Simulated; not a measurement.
Consider GeSe.

Input

```
crystal:
  lattice:
    - [10.79, 0.0, 0.0]
    - [0.0, 3.82, 0.0]
    - [0.0, 0.0, 4.38]
  atoms:
    - { symbol: Se, position: [0.148, 0.25, 0.503] }
    - { symbol: Se, position: [0.648, 0.25, 0.997] }
    - { symbol: Se, position: [0.352, 0.75, 0.003] }
    - { symbol: Se, position: [0.852, 0.75, 0.497] }
    - { symbol: Ge, position: [0.879, 0.25, 0.106] }
    - { symbol: Ge, position: [0.379, 0.25, 0.394] }
    - { symbol: Ge, position: [0.621, 0.75, 0.606] }
    - { symbol: Ge, position: [0.121, 0.75, 0.894] }
hamiltonian:
  xc: { exchange: b88, correlation: pbe }
  pseudopotentials: { kind: paw }
kpoints:
  mp_grid: { grid: [3, 7, 6] }
scf:
  occupations: { method: fermi_dirac, width: 0.05 }
output:
  forces: true
  stress: true
  eigenvalues: true
  write_density: true
  write_potential: true
  elf: true
  volumetric_format: npy
```

Run with:

```sh
dft run input.yaml --threads 2 --pin off --max-ram 5120MiB --backend cpu --events-out ev --progress --plain --runs-dir out
```

Below, planes, directions and counts refer to the conventional cell (a = 10.79 Å, b = 3.82 Å, c = 4.38 Å, α = 90.00°, β = 90.00°, γ = 90.00°).

Space group Pnma; computed pressure about 3 GPa in this cell.

These are results of an electronic-structure code, Kohn-Sham DFT of a periodic cell, BPBE, built-in PAW, not measurements.

**What will maps of the valence pseudo-density and electron localisation function show?**

Ge–Se (2.54 Å): ρ is about 0.47 e/Å³ halfway, with its minimum of 0.42 e/Å³ about 1.1 Å from Ge; the ELF is about 0.70 at the midpoint.

**Does the calculation give a band gap?**

It is gapped, with a Kohn–Sham gap of 0.64 eV at the computed k-points (the band edges may lie off the mesh, which would make the gap smaller).

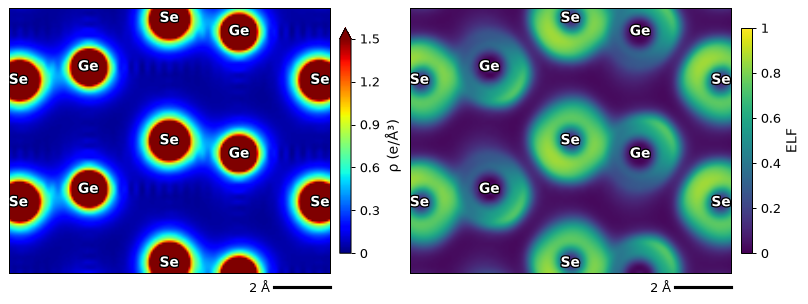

Computed valence pseudo-density and electron localisation function on the (010) plane of the conventional cell, in this order. 

The BPBE single point behind this (8 atoms in its input) needed 4.8 s on 2 threads of AMD EPYC 9B45 (Zen 5), with a peak memory of 0.72 GiB. The host was shared with other jobs. The program was a development build.
